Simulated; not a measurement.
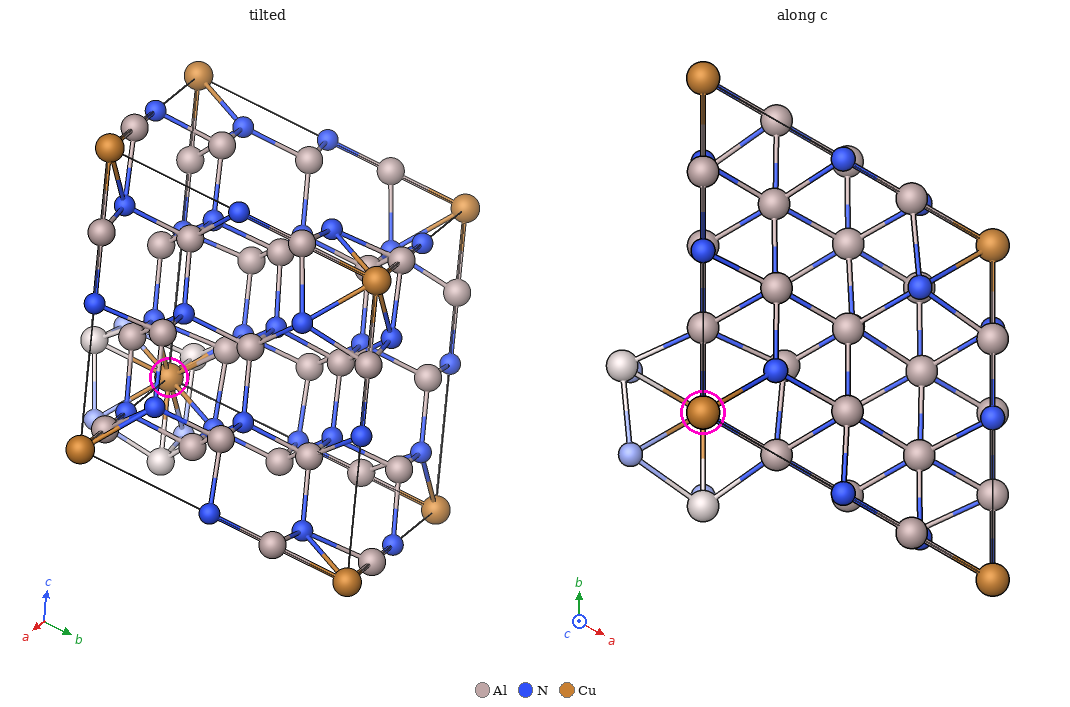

View slightly off an axis and along the c axis, drawn as a ball-and-stick model. Atoms at the boundary of the simulation cell (the box) are drawn once for each face, edge or corner they touch. The neighbours of the ringed atom that lie outside the box are added in fainter colours.

The lattice constants are a = 7.63 Å, b = 7.63 Å, c = 7.63 Å, α = 109.47°, β = 109.47°, γ = 109.47°.

The composition is Al16CuN16.

Q: What kind of network do the bonds form?

A: The bonds build a three-dimensional framework.

Q: Identify the circled atom and its coordination.

A: It is the only copper atom in the cell, bonded to six N and four Al (about 2.2 Å to N, 2.1 Å to Al).

The structure was taken from a structure listed in the Materials Project, repeated into a supercell with a point defect put in. Later steps of the study changed the cell or its atoms. The atoms were relaxed in a fixed cell with DFT PBE, scalar-relativistic, plane waves, PAW.

Run time: the PBE relaxation behind this (33 atoms in its input) took 30 s (wall time) on 4 threads of AMD EPYC 9R45 (Zen 5), with a peak memory of 1.2 GiB. The host was shared, and the program was a development build.
